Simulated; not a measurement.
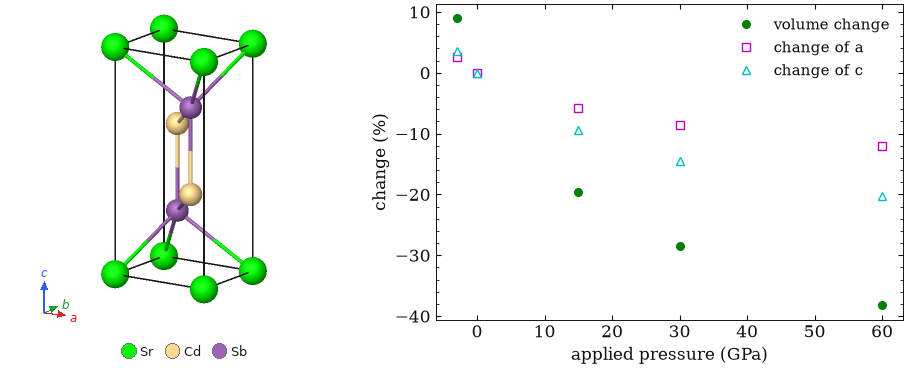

The plot gives the computed volume change, change of a and change of c against applied pressure for SrCd₂Sb₂, space group P-3m1 (No. 164). The conventional cell is drawn beside the plot.

Cell as given: a = 4.701 Å, b = 4.701 Å, c = 7.735 Å, α = 90.00°, β = 90.00°, γ = 120.00°; 5 atoms.

Method: volume, enthalpy and cell of a crystal along a series of hydrostatic pressures at zero temperature, keeping its symmetry; changes are against the given cell; the k mesh follows the cell and the gap; plane waves with PAW datasets, Γ-centred k mesh. Level: PBEsol, no spin polarisation.

wave cutoff 420 eV; occupations Gaussian; k mesh at zero pressure 12×12×6; smearing width at zero pressure 0.1 eV.

The change of b equals the change of a.

The points at applied pressure 3 GPa and 8 GPa are left out of the plot. What values does the calculation give there?

```
applied pressure (GPa)  volume change (%)  change of a (%)  change of c (%)
                     3              -5.99            -1.73            -2.65
                     8             -12.94            -3.76            -5.99
```

Keep in mind: a crossing between the sampled k points may be missed; the gap is small or closes, and spin-orbit coupling could change it; far from the equilibrium volume.

Time and hardware: 7 timed runs behind this (inputs of 5 atoms) took 2.1 to 4.1 min of wall time each (median 3.7 min), on one thread of Arm Neoverse V1 or Intel Xeon Platinum 8488C (Sapphire Rapids). Among them: PBEsol cell relaxation, 2.1 min. The hosts were shared with other jobs. The program was a development build.
